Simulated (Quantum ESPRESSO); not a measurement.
## Run report: TiTe2, band-structure run (part 2 of 2)

Continued. System: TiTe2 (P-3m1, 3 atoms in the cell). Method: Kohn-Sham DFT of a periodic cell, PBEsol, PseudoDojo 0.4 SR PBEsol stringent, no spin polarisation (Quantum ESPRESSO 7.5); cutoff 1224.51 eV, 8×8×4 k-mesh, fermi-dirac of 0.05 eV. The structure derives from an entry of the Crystallography Open Database.

Geometry of the input (Å; fractional positions):
```
3.7770  0.0000  0.0000
-1.8885  3.2710  0.0000
0.0000  0.0000  6.4980
Te 0.3333  0.6667  0.7372
Te 0.6667  0.3333  0.2628
Ti 0.0000  0.0000  0.0000
```

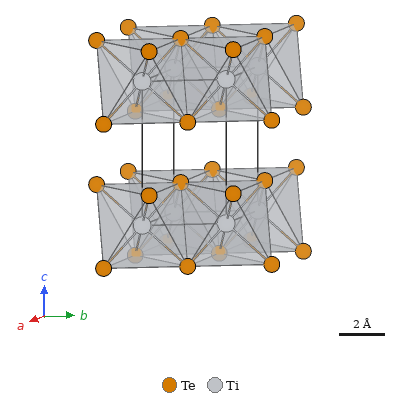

**Figure 1.** The structure (polyhedral view of the cell of the calculation, seen slightly off an axis; polyhedra are completed across the faces of the cell). An atom can appear more than once, as a periodic image.

## Log, continued
```
          k = 0.0000 0.3236 0.0000 (  7795 PWs)   bands (ev):

  -147.5424-147.5424 -97.6390 -97.6390 -97.6390 -97.6390 -97.6221 -97.6221
   -45.8300 -25.0327 -25.0305 -25.0294 -25.0240 -25.0130 -25.0112 -25.0095
   -25.0073 -25.0011 -24.9992 -22.2073 -22.1875 -22.1508  -0.3589   0.8004
     6.9852   8.3627   9.0486   9.7950  10.7655  10.8456  11.6000  12.5925
    12.6626  14.3522  14.5812  17.1654  17.9483  18.2423  19.7394  19.8259

          k = 0.0000 0.3236 0.1629 (  7797 PWs)   bands (ev):

  -147.5424-147.5424 -97.6390 -97.6390 -97.6390 -97.6390 -97.6221 -97.6221
   -45.8300 -25.0324 -25.0318 -25.0300 -25.0230 -25.0134 -25.0102 -25.0096
   -25.0080 -25.0005 -24.9991 -22.2073 -22.1875 -22.1509  -0.2077   0.5653
     7.3568   8.4902   9.1092   9.8815  10.1106  10.6351  11.7090  12.5628
    12.6754  14.3617  14.6017  17.2568  17.7560  18.1747  19.7486  20.0744

          k = 0.0000 0.3236-0.3257 (  7780 PWs)   bands (ev):

  -147.5424-147.5424 -97.6390 -97.6390 -97.6390 -97.6390 -97.6221 -97.6221
   -45.8300 -25.0311 -25.0309 -25.0303 -25.0237 -25.0130 -25.0106 -25.0100
   -25.0086 -24.9998 -24.9993 -22.2073 -22.1875 -22.1509   0.1030   0.1920
     7.7802   8.2160   9.2344   9.7534   9.9734  10.8356  11.6764  12.8283
    12.9898  13.6632  14.1667  16.8254  17.4980  18.9487  19.2477  20.9162

          k = 0.0000 0.4853 0.0000 (  7820 PWs)   bands (ev):

  -147.5424-147.5424 -97.6390 -97.6390 -97.6390 -97.6390 -97.6221 -97.6221
   -45.8291 -25.0344 -25.0300 -25.0289 -25.0211 -25.0137 -25.0112 -25.0102
   -25.0063 -24.9992 -24.9972 -22.2245 -22.1908 -22.1439   0.2928   0.9890
     7.0553   7.8627   8.0717   9.7361   9.7970  10.3963  11.4746  12.5787
    12.8219  14.1548  14.7380  16.9121  17.0782  17.5174  19.0337  19.9169

          k = 0.0000 0.4853 0.1629 (  7815 PWs)   bands (ev):

  -147.5424-147.5424 -97.6390 -97.6390 -97.6390 -97.6390 -97.6221 -97.6221
   -45.8290 -25.0352 -25.0299 -25.0281 -25.0210 -25.0144 -25.0109 -25.0095
   -25.0072 -24.9987 -24.9973 -22.2245 -22.1908 -22.1440   0.4331   0.8157
     7.0112   7.6186   8.8140   9.3912   9.6797  10.4908  11.5102  12.6138
    12.7032  14.4853  14.8887  15.9402  17.1068  17.5651  18.9545  19.7003

          k = 0.0000 0.4853-0.3257 (  7794 PWs)   bands (ev):

  -147.5424-147.5424 -97.6390 -97.6390 -97.6390 -97.6390 -97.6221 -97.6221
   -45.8290 -25.0349 -25.0282 -25.0275 -25.0227 -25.0141 -25.0117 -25.0090
   -25.0078 -24.9980 -24.9972 -22.2245 -22.1907 -22.1440   0.5416   0.7077
     6.9453   7.2025   9.1222   9.5204  10.0967  10.7857  11.3406  12.6693
    12.8837  14.0537  14.2640  16.0973  16.3301  17.4850  18.9577  20.8486

          k = 0.0000-0.6471 0.0000 (  7820 PWs)   bands (ev):

  -147.5424-147.5424 -97.6390 -97.6390 -97.6390 -97.6390 -97.6221 -97.6221
   -45.8287 -25.0351 -25.0301 -25.0284 -25.0199 -25.0133 -25.0125 -25.0097
   -25.0059 -24.9984 -24.9964 -22.2316 -22.1921 -22.1411   0.7513   0.9426
     6.4597   7.7227   8.6967   9.0110   9.6815  10.2877  11.4250  12.5660
    12.8849  13.8342  14.7965  16.7295  17.0127  17.4667  18.7189  19.8232

          k = 0.0000-0.6471 0.1629 (  7824 PWs)   bands (ev):

  -147.5424-147.5424 -97.6390 -97.6390 -97.6390 -97.6390 -97.6221 -97.6221
   -45.8287 -25.0359 -25.0286 -25.0277 -25.0210 -25.0138 -25.0123 -25.0093
   -25.0066 -24.9980 -24.9965 -22.2316 -22.1921 -22.1411   0.7403   0.9710
     6.4009   7.2351   8.8343   9.5129   9.7429  10.5727  11.3606  12.5654
    12.8774  14.2261  14.4050  15.8031  16.6272  17.9645  18.5894  19.4985

          k = 0.0000-0.6471-0.3257 (  7796 PWs)   bands (ev):

  -147.5424-147.5424 -97.6390 -97.6390 -97.6390 -97.6390 -97.6221 -97.6221
   -45.8287 -25.0365 -25.0270 -25.0263 -25.0227 -25.0141 -25.0123 -25.0085
   -25.0074 -24.9973 -24.9964 -22.2316 -22.1921 -22.1411   0.7321   0.9968
     6.3905   6.8601   9.0131   9.4041  10.4429  10.8162  11.1309  12.5643
    12.8652  14.0492  14.9395  15.5123  16.0118  16.5887  18.8853  20.6300

          k = 0.1401 0.2427 0.0000 (  7811 PWs)   bands (ev):

  -147.5424-147.5424 -97.6390 -97.6390 -97.6390 -97.6390 -97.6221 -97.6221
   -45.8303 -25.0326 -25.0312 -25.0283 -25.0258 -25.0127 -25.0117 -25.0088
   -25.0082 -25.0016 -24.9997 -22.2013 -22.1875 -22.1528  -0.5122   0.7372
     6.7907   8.7587   9.5688   9.7202  10.4762  11.2677  11.7609  12.5844
    12.8196  13.9381  14.5613  18.4008  18.4024  18.7459  18.9709  19.1262

          k = 0.1401 0.2427 0.1629 (  7801 PWs)   bands (ev):

  -147.5424-147.5424 -97.6390 -97.6390 -97.6390 -97.6390 -97.6221 -97.6221
   -45.8303 -25.0325 -25.0305 -25.0295 -25.0251 -25.0127 -25.0111 -25.0095
   -25.0085 -25.0012 -24.9997 -22.2013 -22.1875 -22.1529  -0.3683   0.5038
     7.2273   8.7968   9.3296   9.8246  10.4404  10.7682  11.9369  12.5828
    12.9309  14.0083  14.1530  17.9382  18.3782  18.5717  19.0076  20.0989

          k = 0.1401 0.2427-0.3257 (  7782 PWs)   bands (ev):

  -147.5424-147.5424 -97.6390 -97.6390 -97.6390 -97.6390 -97.6221 -97.6221
   -45.8303 -25.0317 -25.0313 -25.0295 -25.0245 -25.0123 -25.0103 -25.0101
   -25.0093 -25.0004 -24.9999 -22.2013 -22.1875 -22.1529  -0.0278   0.0797
     7.9998   8.3567   9.4499   9.9772  10.0285  10.4419  12.0079  12.6539
    13.2154  13.6729  13.9057  18.1100  18.3098  18.6896  19.2832  19.9119

          k = 0.1401 0.4044 0.0000 (  7809 PWs)   bands (ev):

  -147.5424-147.5424 -97.6390 -97.6390 -97.6390 -97.6390 -97.6221 -97.6221
   -45.8293 -25.0337 -25.0294 -25.0280 -25.0236 -25.0132 -25.0114 -25.0097
   -25.0073 -24.9997 -24.9981 -22.2167 -22.1926 -22.1460   0.0598   0.9532
     7.5288   7.7922   8.3145   9.4426   9.8281  10.3918  11.8637  12.7135
    12.7849  13.7806  14.6736  17.0965  17.9886  18.4261  18.9066  19.8654

          k = 0.1401 0.4044 0.1629 (  7807 PWs)   bands (ev):

  -147.5424-147.5424 -97.6390 -97.6390 -97.6390 -97.6390 -97.6221 -97.6221
   -45.8293 -25.0337 -25.0298 -25.0280 -25.0229 -25.0137 -25.0105 -25.0099
   -25.0080 -24.9992 -24.9979 -22.2166 -22.1926 -22.1460   0.1909   0.7742
     7.3981   7.9941   8.6535   9.4471   9.7483  10.0965  12.0135  12.4488
    12.8100  13.8892  14.6753  16.9019  18.0329  18.3204  18.8835  20.0327

          k = 0.1401 0.4044-0.3257 (  7816 PWs)   bands (ev):

  -147.5424-147.5424 -97.6390 -97.6390 -97.6390 -97.6390 -97.6221 -97.6221
   -45.8293 -25.0331 -25.0293 -25.0282 -25.0237 -25.0136 -25.0110 -25.0098
   -25.0088 -24.9986 -24.9980 -22.2166 -22.1926 -22.1460   0.4364   0.4985
     7.4151   7.6447   9.2174   9.5095   9.9107  10.0004  11.9324  12.5033
    12.9262  13.7267  14.0263  17.3060  17.4162  18.5918  19.0007  20.1564

          k = 0.1401 0.5662 0.0000 (  7817 PWs)   bands (ev):

  -147.5424-147.5424 -97.6390 -97.6390 -97.6390 -97.6390 -97.6221 -97.6221
   -45.8287 -25.0341 -25.0292 -25.0276 -25.0216 -25.0132 -25.0117 -25.0101
   -25.0066 -24.9985 -24.9969 -22.2274 -22.1962 -22.1412   0.6577   1.0290
     6.7538   7.8194   8.4353   9.1935   9.4125   9.6511  11.9982  12.6007
    12.8549  13.8391  14.1741  16.5587  17.8009  17.9903  19.1398  20.1952

          k = 0.1401 0.5662 0.1629 (  7815 PWs)   bands (ev):

  -147.5424-147.5424 -97.6390 -97.6390 -97.6390 -97.6390 -97.6221 -97.6221
   -45.8287 -25.0351 -25.0289 -25.0265 -25.0220 -25.0139 -25.0114 -25.0097
   -25.0073 -24.9980 -24.9967 -22.2274 -22.1962 -22.1412   0.7527   0.9317
     6.7427   7.3954   8.8978   9.2514   9.3789   9.7971  11.9913  12.5189
    12.7817  13.8752  14.5966  16.2145  17.7160  18.1387  18.3760  19.2627

          k = 0.1401 0.5662-0.3257 (  7826 PWs)   bands (ev):

  -147.5424-147.5424 -97.6390 -97.6390 -97.6390 -97.6390 -97.6221 -97.6221
   -45.8287 -25.0356 -25.0279 -25.0255 -25.0238 -25.0138 -25.0119 -25.0091
   -25.0083 -24.9974 -24.9967 -22.2274 -22.1962 -22.1412   0.7531   0.9469
     6.6883   7.0373   8.9790   9.1690   9.9409  10.1442  11.7014  12.5805
    12.7897  13.8105  14.7148  16.1838  16.6486  17.7727  19.0838  19.9175

          k = 0.2802 0.4853 0.0000 (  7813 PWs)   bands (ev):

  -147.5424-147.5424 -97.6390 -97.6390 -97.6390 -97.6390 -97.6221 -97.6221
   -45.8287 -25.0333 -25.0269 -25.0267 -25.0248 -25.0126 -25.0118 -25.0101
   -25.0075 -24.9985 -24.9972 -22.2216 -22.2020 -22.1412   0.5961   1.0833
     7.3405   7.7258   8.2676   8.6326   9.2113   9.7927  12.2124  12.7229
    12.8841  13.3983  14.2271  15.9127  19.0936  19.2018  19.7634  19.9683

          k = 0.2802 0.4853 0.1629 (  7813 PWs)   bands (ev):

  -147.5424-147.5424 -97.6390 -97.6390 -97.6390 -97.6390 -97.6221 -97.6221
   -45.8287 -25.0338 -25.0278 -25.0254 -25.0248 -25.0130 -25.0113 -25.0102
   -25.0081 -24.9981 -24.9970 -22.2216 -22.2020 -22.1413   0.6630   1.0127
     7.2684   7.3710   8.5384   8.9728   9.1298   9.8757  12.1577  12.6069
    12.7332  13.5152  14.4821  16.6561  17.4362  18.9179  19.6755  20.0850

          k = 0.2802 0.4853-0.3257 (  7820 PWs)   bands (ev):

  -147.5424-147.5424 -97.6390 -97.6390 -97.6390 -97.6390 -97.6221 -97.6221
   -45.8287 -25.0343 -25.0279 -25.0261 -25.0241 -25.0132 -25.0112 -25.0094
   -25.0093 -24.9974 -24.9969 -22.2215 -22.2020 -22.1413   0.7953   0.8765
     7.1588   7.2318   8.6985   8.8235   9.7148   9.7339  12.1742  12.3014
    12.7365  13.8136  14.4866  17.1571  17.2389  18.6439  18.9197  19.8335

          k = 0.2802 0.6471 0.0000 (  7815 PWs)   bands (ev):

  -147.5424-147.5424 -97.6390 -97.6390 -97.6390 -97.6390 -97.6221 -97.6221
   -45.8284 -25.0321 -25.0280 -25.0255 -25.0247 -25.0124 -25.0113 -25.0110
   -25.0075 -24.9978 -24.9971 -22.2217 -22.2078 -22.1393   0.9387   1.0577
     6.9822   7.7944   8.0716   8.8531   9.1605   9.2188  12.3584  12.7440
    12.8431  13.5024  13.7007  15.5065  19.2833  19.5368  19.8498  21.1541

          k = 0.2802 0.6471 0.1629 (  7820 PWs)   bands (ev):

  -147.5424-147.5424 -97.6390 -97.6390 -97.6390 -97.6390 -97.6221 -97.6221
   -45.8284 -25.0335 -25.0278 -25.0256 -25.0240 -25.0124 -25.0116 -25.0106
   -25.0080 -24.9974 -24.9969 -22.2217 -22.2078 -22.1393   0.9487   1.0570
     6.9974   7.4935   7.9997   8.8306   9.3305   9.5498  12.2599  12.5800
    12.7025  13.7010  14.1973  16.2428  17.8514  18.3836  19.6994  20.6089

          k = 0.2802 0.6471-0.3257 (  7818 PWs)   bands (ev):

  -147.5424-147.5424 -97.6390 -97.6390 -97.6390 -97.6390 -97.6221 -97.6221
   -45.8284 -25.0345 -25.0275 -25.0262 -25.0231 -25.0124 -25.0118 -25.0097
   -25.0090 -24.9969 -24.9966 -22.2217 -22.2078 -22.1393   0.9595   1.0555
     7.0230   7.2367   8.1833   8.4174   9.6245   9.8771  12.1030  12.5085
    12.5732  14.0689  14.7375  16.6309  17.0971  18.3049  18.5233  19.9727

          k = 0.0000 0.1618-0.1629 (  7814 PWs)   bands (ev):

  -147.5424-147.5424 -97.6390 -97.6390 -97.6390 -97.6390 -97.6221 -97.6221
   -45.8310 -25.0338 -25.0318 -25.0279 -25.0272 -25.0114 -25.0113 -25.0095
   -25.0088 -25.0027 -25.0010 -22.1900 -22.1842 -22.1577  -0.6844   0.3122
     6.9615   9.3055   9.7602  10.4275  10.8187  11.3892  11.9282  12.7886
    12.8905  14.1527  14.2594  17.3836  18.2689  18.9648  19.5464  20.1238

          k = 0.0000 0.3236-0.1629 (  7797 PWs)   bands (ev):

  -147.5424-147.5424 -97.6390 -97.6390 -97.6390 -97.6390 -97.6221 -97.6221
   -45.8300 -25.0321 -25.0299 -25.0287 -25.0253 -25.0125 -25.0111 -25.0108
   -25.0078 -25.0007 -24.9991 -22.2073 -22.1875 -22.1508  -0.2363   0.6112
     7.2421   8.5618   8.6997   9.6918  10.9386  10.9426  11.5347  12.8229
    13.0556  13.6686  14.1340  16.5873  17.2908  19.1122  20.2709  20.5035

          k = 0.0000 0.4853-0.1629 (  7815 PWs)   bands (ev):

  -147.5424-147.5424 -97.6390 -97.6390 -97.6390 -97.6390 -97.6221 -97.6221
   -45.8290 -25.0339 -25.0292 -25.0277 -25.0228 -25.0130 -25.0124 -25.0101
   -25.0068 -24.9989 -24.9973 -22.2245 -22.1907 -22.1440   0.3385   0.9442
     6.8357   7.4732   8.5364   9.5519  10.5341  10.7108  11.2757  12.6161
    13.0581  13.7495  14.2936  15.9790  16.4569  18.8105  19.2907  19.8044

          k =-0.1401 0.4044-0.1629 (  7807 PWs)   bands (ev):

  -147.5424-147.5424 -97.6390 -97.6390 -97.6390 -97.6390 -97.6221 -97.6221
   -45.8293 -25.0329 -25.0295 -25.0271 -25.0248 -25.0128 -25.0115 -25.0103
   -25.0076 -24.9993 -24.9979 -22.2167 -22.1926 -22.1460   0.1547   0.8272
     7.2966   7.8466   8.5870   9.3850  10.0186  10.5853  11.7378  12.6699
    13.0358  13.4403  14.3240  16.8187  17.7615  18.3347  19.2897  20.2201

          k =-0.1401 0.5662-0.1629 (  7815 PWs)   bands (ev):

  -147.5424-147.5424 -97.6390 -97.6390 -97.6390 -97.6390 -97.6221 -97.6221
   -45.8287 -25.0346 -25.0284 -25.0265 -25.0229 -25.0127 -25.0125 -25.0099
   -25.0071 -24.9980 -24.9967 -22.2274 -22.1962 -22.1412   0.6610   1.0415
     6.6415   7.3542   8.7190   9.1934   9.7536  10.0485  11.7912  12.6420
    12.9011  13.6667  14.2056  16.5043  17.4059  18.0369  18.7587  19.3282

     the Fermi energy is    11.3997 ev

!    total energy              =   -1242.43976855 Ry
     estimated scf accuracy    <          3.0E-11 Ry
     smearing contrib. (-TS)   =      -0.00085863 Ry
     internal energy E=F+TS    =   -1242.43890992 Ry

     The total energy is F=E-TS. E is the sum of the following terms:
     one-electron contribution =    -864.49578258 Ry
     hartree contribution      =     412.95263260 Ry
     xc contribution           =    -163.78172452 Ry
     ewald contribution        =    -627.11403543 Ry

     convergence has been achieved in  10 iterations

     Forces acting on atoms (cartesian axes, Ry/au):

     atom    1 type  1   force =     0.00000000    0.00000000    0.00489761
     atom    2 type  1   force =     0.00000000    0.00000000   -0.00489761
     atom    3 type  2   force =     0.00000000   -0.00000000    0.00000000

     Total force =     0.006926     Total SCF correction =     0.000056

     Computing stress (Cartesian axis) and pressure

          total   stress  (Ry/bohr**3)                   (kbar)     P=      -35.45
  -0.00025452  -0.00000000   0.00000000          -37.44       -0.00        0.00
  -0.00000000  -0.00025452   0.00000000           -0.00      -37.44        0.00
   0.00000000   0.00000000  -0.00021397            0.00        0.00      -31.48

=------------------------------------------------------------------------------=
   JOB DONE.
=------------------------------------------------------------------------------=
```

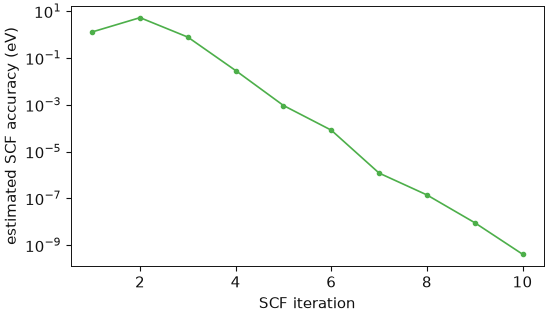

**Figure 2.** Convergence of the self-consistent field: estimated SCF accuracy against the iteration. The field takes 10 iterations in all.

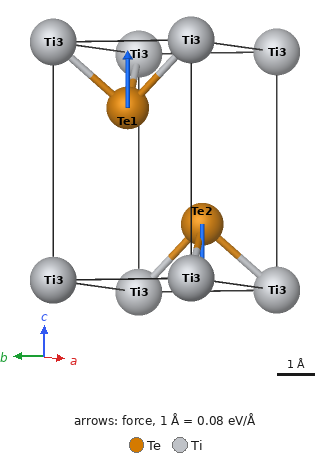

**Figure 3.** Forces on the atoms as blue arrows (ball-and-stick view of the cell of the calculation, seen at an oblique angle; atoms are numbered from 1 in the order of the input). The largest act on Te1, Te2 (0.13 eV/Å). The geometry is not a stationary point of this energy.

## Summary

```csv
quantity,value
outcome,converged
space group (tolerance 0.01 Å),P-3m1 (164)
electrons treated,60
free energy,−16904.2542 eV
gap on the k-point mesh,none (metallic)
pressure,−3.55 GPa
largest force (length of the vector),0.126 eV/Å
wall time,3.5 min (CPU time 7 min)
peak memory,0.44 GiB
```

Hardware: 2 MPI ranks of Arm Neoverse V2. The host was shared with other jobs.
